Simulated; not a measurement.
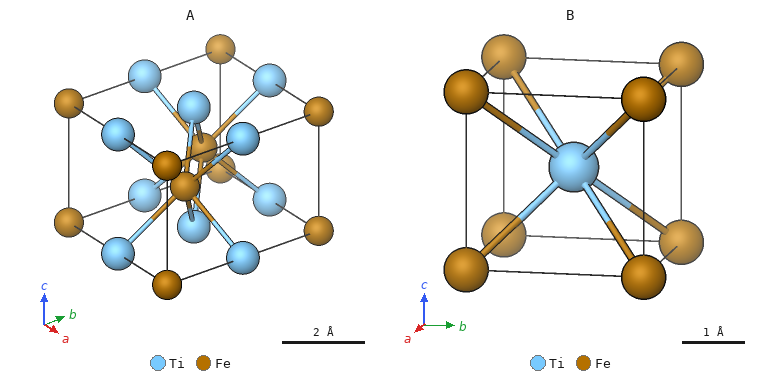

Two structures of TiFe, each relaxed to rest (conventional cells in solid outline, small ones repeated, not to one scale). Method: DFT PBE, scalar-relativistic, plane waves, PAW, with collinear spins.

Question: Which two forms are compared?

Answer: A: 6 atoms a cell on a primitive hexagonal lattice, P6/mmm. B: caesium chloride (CsCl, B2) type, Pm-3m.

Question: What is the energy order of the two?

Answer: B is lower, by 1006 meV/atom at this level of theory (energies at zero smearing). Volumes: A 16.9, B 12.9 Å³/atom.

One or both may be structure types tried for this composition rather than known phases.

Run times: of two timed runs behind this (PBE cell relaxation), the shorter needed 3.9 min of wall time and the longer 5.2 min, on 1 to 2 threads of Intel Xeon 6975P-C (Granite Rapids) or Intel Xeon Platinum 8488C (Sapphire Rapids). Shared hosts; development build.
